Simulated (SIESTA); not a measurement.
# A series of single points on MoSi2

System: MoSi2 (3 atoms in the cell).
Method: Kohn-Sham DFT of a periodic cell, PBE, PseudoDojo 0.4 standard, converted to PSML, no spin polarisation (SIESTA 5.4.2).

The 7 runs differ only in the geometry, by an even scaling of the cell at fixed fractional positions. The structure derives from an entry of the Crystallography Open Database.

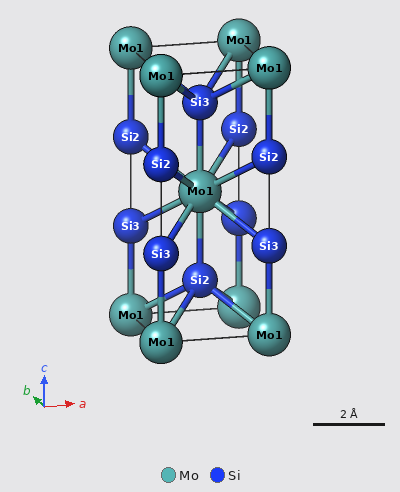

Figure 1. The structure of run 4 (ball-and-stick view of the cell 2 times as large as that of the calculation, set on its symmetry axes, seen slightly off an axis; atoms are numbered from 1 in the order of the input).

### Input file of run 4
```
SystemName                      Si2Mo
SystemLabel                     Si2Mo
NumberOfSpecies                 2
NumberOfAtoms                   3
%block ChemicalSpeciesLabel
  1  42 Mo
  2  14 Si
%endblock ChemicalSpeciesLabel

UseStructFile                   true

%block kgrid.MonkhorstPack
   12   0   0  0.0
    0  12   0  0.0
    0   0  12  0.0
%endblock kgrid.MonkhorstPack
XC.Functional                   GGA
XC.Authors                      PBE
PAO.BasisSize                   DZP
PAO.EnergyShift                 0.002 Ry
Mesh.Cutoff                     800 Ry
OccupationFunction              FD
ElectronicTemperature           0.05 eV
MaxSCFIterations                120
SCF.MustConverge                false
SCF.Mixer.Method                Pulay
SCF.Mixer.Weight                0.25
SCF.Mixer.History               8
SCF.DM.Tolerance                5.0e-05
SCF.H.Tolerance                 1.0e-03 eV
WriteForces                     true
Charge.Mulliken                 end
Charge.Hirshfeld                end
Charge.Voronoi                  end
SaveRho                         true
SaveElectrostaticPotential      true
```

### File Si2Mo.STRUCT_IN of run 4
```
  -1.6000000000     1.6000000000     3.9305000000
   1.6000000000    -1.6000000000     3.9305000000
   1.6000000000     1.6000000000    -3.9305000000
3
1  42    0.0000000000     0.0000000000     0.0000000000
2  14    0.6670000000     0.6670000000     0.0000000000
2  14    0.3330000000     0.3330000000     0.0000000000
```

Command:
```bash
siesta < Si2Mo.fdf > Si2Mo.out 2>&1
```

Run 6 has the same physical settings and fractional positions; its lattice vectors (Å) are:
```
  -1.621055    1.621055    3.982223
   1.621055   -1.621055    3.982223
   1.621055    1.621055   -3.982223
```

### Results, with one run withheld

| run | volume per atom (Å³) | free energy per atom, from the lowest run given (meV) | pressure (GPa) |
| --- | --- | --- | --- |
| 1 | 12.611 | 51.40 | 18.35 |
| 2 | 12.879 | 25.68 | 12.47 |
| 3 | 13.148 | 9.32 | 7.22 |
| 4 | 13.416 | 1.09 | 2.73 |
| 5 | 13.684 | 0.00 | −1.37 |
| 6 | 13.953 | ? | ? |
| 7 | 14.221 | 17.20 | −8.54 |

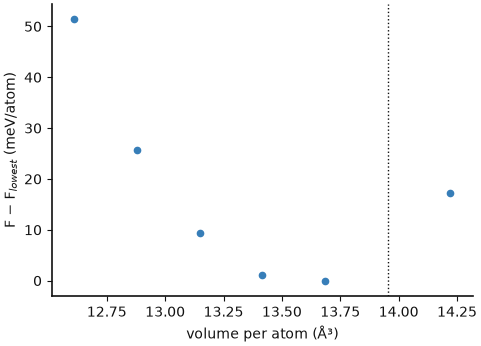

Figure 2. Free energy per atom of the runs given; the dotted line marks run 6.

What should run 6 give?

A cubic polynomial in V^(−2/3) (the Birch–Murnaghan form), fitted to the 6 runs given, misses them by at most 0.09 meV per atom. With x = V^(−2/3) − 0.17806 Å⁻², it reads F = 3.3851 + 3111.8 x + 6.4618e+05 x² + 1.1313e+06 x³ (meV per atom). At run 6 it gives 5.71 meV per atom, and the run itself gives 5.58. The slope of the fit gives a pressure −dF/dV of −5.18 GPa there, and the run prints −5.21 GPa. The fit has its minimum at 13.586 Å³ per atom, where V d²F/dV² gives 206 GPa. Cell shape and fractional positions are held, so this is the stiffness under even scaling; the relaxed bulk modulus wasn't computed.

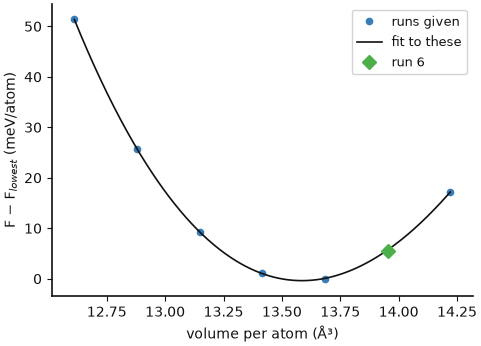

Figure 3. The fit and the withheld run.

### Some lines of the output (run 6)
```
[...]
outcell: Cell volume (Ang**3)        :     41.8583
stepf: Fermi-Dirac step function
siesta: Etot    =     -2139.516030
siesta: FreeEng =     -2139.522905
        iscf     Eharris(eV)        E_KS(eV)     FreeEng(eV)     dDmax    Ef(eV) dHmax(eV)
siesta: E_KS(eV) =            -2143.5706
siesta: E_KS - E_eggbox =     -2143.5706
siesta: Etot    =     -2143.570646
siesta: FreeEng =     -2143.573212
siesta:         Fermi =      -6.028973
siesta: Cell volume =         41.858253 Ang**3
    Orbital volume contribution        =           4.504913 eV
```

Notes: Points of doubt noted for this run: mulliken charges of long orbitals. With a small basis of atomic orbitals these values can differ much from converged plane-wave results.

Run times: 7 timed runs behind this (PBE single point; inputs of 3 atoms) took 4.2 to 5.2 min of wall time each (median 4.7 min), on one thread of Arm Neoverse V1. The hosts were shared with other jobs, which can slow a run.
